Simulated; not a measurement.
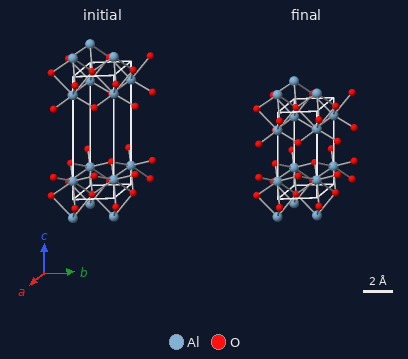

The structure of a crystal of Al₂O₃ (set up in P-6m2) before (left) and after (right) a relaxation, at one scale.

Style: ball-and-stick. Shown: the cell of the calculation, from a free direction.

The run lets cell and atoms move.

These are results of Kohn-Sham DFT of a periodic cell, r2SCAN, built-in PAW, not measurements.

Input file:
```yaml
crystal:
  lattice:
    - [2.8843249483, 0.0, 0.0]
    - [-1.4421624742, 2.497898678, 0.0]
    - [0.0, 0.0, 9.33675446]
  atoms:
    - { symbol: Al, position: [0.0, 0.0, 0.85000767] }
    - { symbol: Al, position: [0.0, 0.0, 0.14999233] }
    - { symbol: O, position: [0.3333333333, 0.6666666667, 0.77768308] }
    - { symbol: O, position: [0.6666666667, 0.3333333333, 0.0] }
    - { symbol: O, position: [0.3333333333, 0.6666666667, 0.22231692] }
hamiltonian:
  xc: r2scan
  pseudopotentials: { kind: paw }
kpoints:
  mp_grid: { grid: [11, 11, 3] }
scf:
  occupations: { method: fermi_dirac, width: 0.05 }
output:
  forces: true
  stress: true
  eigenvalues: true
relax:
  f_tol: 0.01
  max_steps: 40
  cell: { stress_tol: 0.05, p_target: 20.0 }
```

Run as
```bash
dft run input.yaml --threads 2 --pin off --max-ram 5632MiB --backend cpu --events-out ev --progress --plain --runs-dir out
```

### What changed between the two?

The largest moves relative to the cell, 0.56 Å, are those of O atoms. By element the largest moves are O 0.56 Å, Al 0.36 Å. Cell: a = b 2.884 → 2.780 Å (−3.6 %), c 9.337 → 6.577 Å (−29.6 %). Volume −34.6 %. Near-neighbour distances that change, for instance: Al–O 2.176 → 2.095 Å, Al–O 1.797 → 1.741 Å. The space group stays P-6m2 (No. 187). After 10 accepted moves (12 points after the start) the energy has risen by 68.6 meV per atom. With the target pressure of 20 GPa, the enthalpy E + pV changes by −512 meV per atom. Largest force component: 0.39 eV/Å at the start, 0.00054 eV/Å at the end. The pressure goes from −4.52 to 19.98 GPa. The SCF was repeated twice at an unchanged geometry on a basis and grid sized afresh for the cell, which shifted the energy by 1.9 meV per atom at most.

Limits of the set-up: layers or molecules are held without a dispersion correction, so any spacing between them is unreliable.

Run time: the r2SCAN cell relaxation behind this (5 atoms in its input) took 61 s on 2 threads of Arm Neoverse V2, with a peak memory of 0.53 GiB. The host was shared, and the program was a development build.
